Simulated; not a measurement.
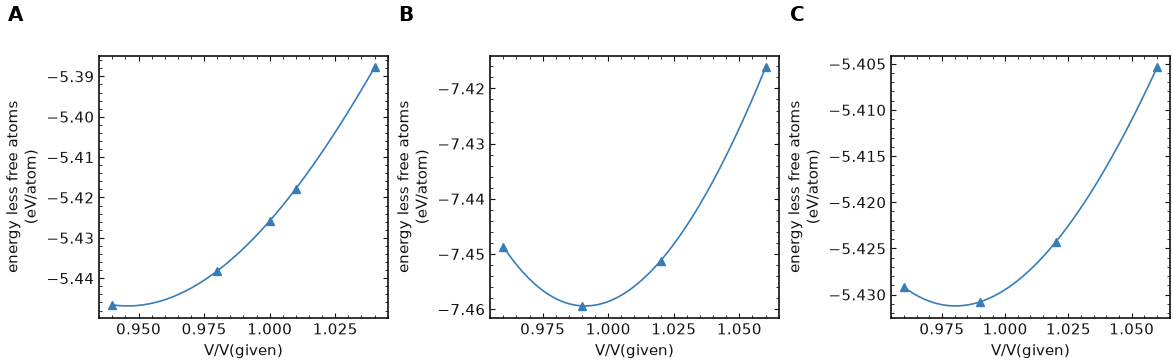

Each panel shows the energy less free atoms against V/V(given) for one of these solids: LaPd₃, Pm-3m (No. 221), 18.9 Å³/atom; RbScS₂, R-3m (No. 166), 24.0 Å³/atom; YPt₃, Pm-3m (No. 221), 16.9 Å³/atom.

How it was computed, with an electronic-structure code: periodic Kohn-Sham DFT of a crystal at fixed atoms, scaled to the stated factor times the given cell; pressure positive in compression, energy less spherical unpolarised free atoms. Level: PBEsol.

Question: Match the panels to the solids.

Answer: A is LaPd₃ (energy less free atoms from −5.4466 eV/atom to −5.3878 eV/atom); B is YPt₃ (energy less free atoms from −7.4594 eV/atom to −7.4162 eV/atom); C is RbScS₂ (energy less free atoms from −5.4308 eV/atom to −5.4054 eV/atom).

For LaPd₃, limits of the calculation: no spin-orbit coupling on heavy atoms.

For RbScS₂, limits of the calculation: shape and atomic fractions are frozen while scaling, which makes layered, chain and framework solids too stiff.

For YPt₃, limits of the calculation: no spin-orbit coupling on heavy atoms.

Run times: 13 timed runs behind this (inputs of 4 atoms) needed 26 to 96 s of wall time each (median 57 s), on one thread of AMD EPYC 7R43 (Zen 3) or Intel Xeon 6975P-C (Granite Rapids). The hosts were shared, so the times are rough. The program was a development build.
